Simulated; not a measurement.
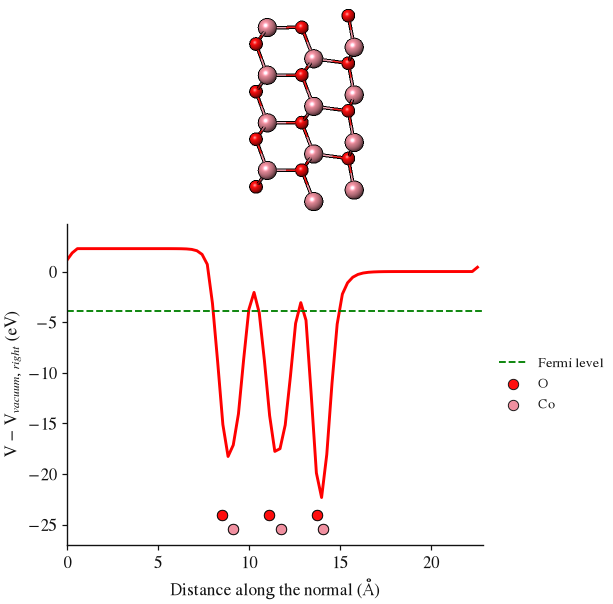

Plane-averaged electrostatic potential energy of an electron across the slab; circles at the bottom mark the heights of the atoms (positions after relaxation). The structure is drawn too.

Structure: a (101) slab cut from CoO (R3m), ended by Co above and O below, 12 atoms in the cell.

Computed with an electronic-structure code: DFT PBE, scalar-relativistic, plane waves, PAW, spin-polarised, 9×6×1 k mesh, Gaussian smearing of 0.05 eV.

What is the work function?

The work function is 3.93 eV at the right face and 6.19 eV at the left.

Do the two faces differ, and what does that say about the slab's dipole?

The vacuum level is 2.26 eV higher at the left than at the right, so the slab carries a dipole along its normal; the ramp in the vacuum, at or near the edge of the plot, is the dipole correction that keeps each side flat. Some atoms were held fixed in the relaxation, which can itself make the faces differ.

How thick are slab and vacuum?

The outermost atoms are 5.6 Å apart, which leaves 17.3 Å of vacuum in a cell 22.9 Å high.

The run may have settled in a state above the lowest, so this need not be the ground state.

A run of the PBE relaxation behind this (12 atoms in its input) took 14 min on 2 threads of Intel Xeon at 2.7 GHz, with a peak memory of 1.5 GiB. The command was `dft run input.yaml --threads 2 --pin off --max-ram 5120MiB --backend cpu --events-out ev --progress --plain --runs-dir out`. The host was shared with other jobs. The program was a development build.
